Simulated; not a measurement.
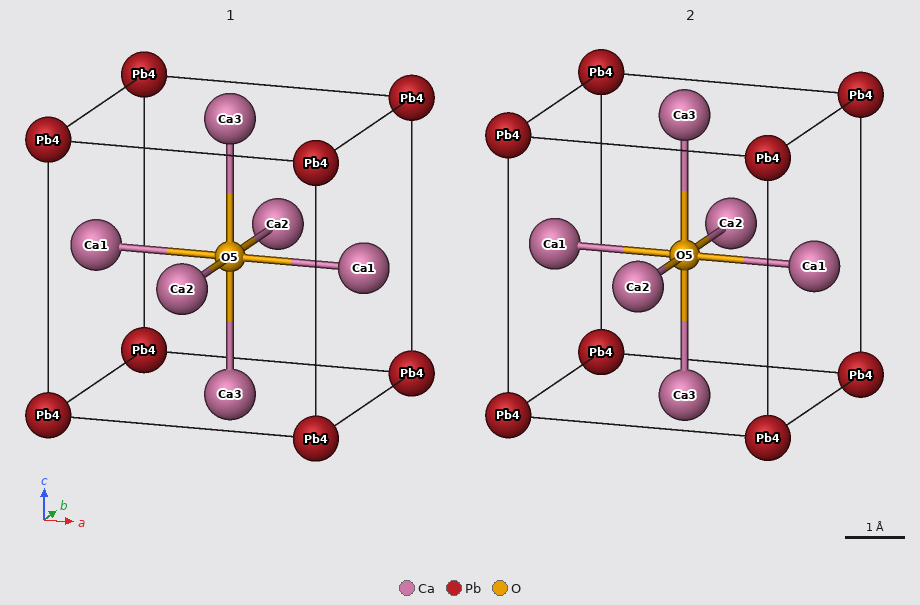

Two geometries of crystalline Ca₃PbO (set up in Pm-3m): one is the relaxed structure, the other was perturbed away from it. A ball-and-stick model of the cell of the calculation, seen slightly off an axis.

Theory: DFT r2SCAN, scalar-relativistic, plane waves, PAW. Set-up: plane-wave cutoff 500 eV; k-point mesh 8 × 8 × 8; occupations gaussian; smearing width 0.01 eV; no spin polarisation.

Which is the distorted one, and what does the distortion cost?

Answer. Structure 2 is the perturbed one. Biaxial strain in the a–b plane, −3.0 %, is applied. The c axis and the atoms are relaxed. Cell: a = b 4.837 → 4.692 Å (−3.0 %), c 4.837 → 4.912 Å (+1.6 %). Volume −4.4 %. No atom moves by more than 0.005 Å relative to the cell. Near-neighbour distances before and after: Ca–O 2.418 → 2.346 to 2.456 Å. The space group (tolerance 0.01 Å) goes from Pm-3m (No. 221) to P4/mmm (No. 123). The energy rises by 18.4 meV per atom. Pressure: 0.0 GPa before, 3.1 GPa after. The principal stresses (compression positive) are 0.0 GPa along c and 4.6 GPa across it.

Wall times with 5 atoms in the input, where recorded: r2SCAN single point, 20 s; r2SCAN cell relaxation, 2.2 min. They ran on one thread of Arm Neoverse V1. The times give a sense of scale, and aren't a controlled comparison. The hosts were shared with other jobs. The program was a development build.
